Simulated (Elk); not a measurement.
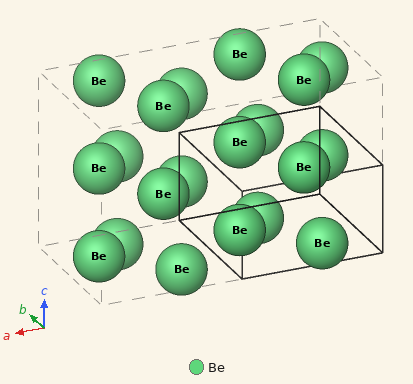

We look at a spheres-only model of the crystal from a general direction. The solid box is one conventional unit cell, and 2×1×2 cells are shown. Cell: a = 3.747 Å, b = 3.747 Å, c = 2.350 Å, α = 90.00°, β = 90.00°, γ = 90.00°.

Explain the picture.

- The element is beryllium.
- The structure has P4_2/mnm (No. 136) symmetry and a primitive tetragonal lattice.
- The cell holds four atoms.

The structure was taken from a structure listed in the Materials Project. The cell was then strained or its atoms displaced on purpose. A calculation with Elk used it as input.

Run time: the Elk run behind this (4 atoms in its input) needed 1.8 min (wall time) on one thread of Intel Xeon Platinum 8488C (Sapphire Rapids). The command was `OMP_NUM_THREADS=1 elk`. The host was shared with other jobs.
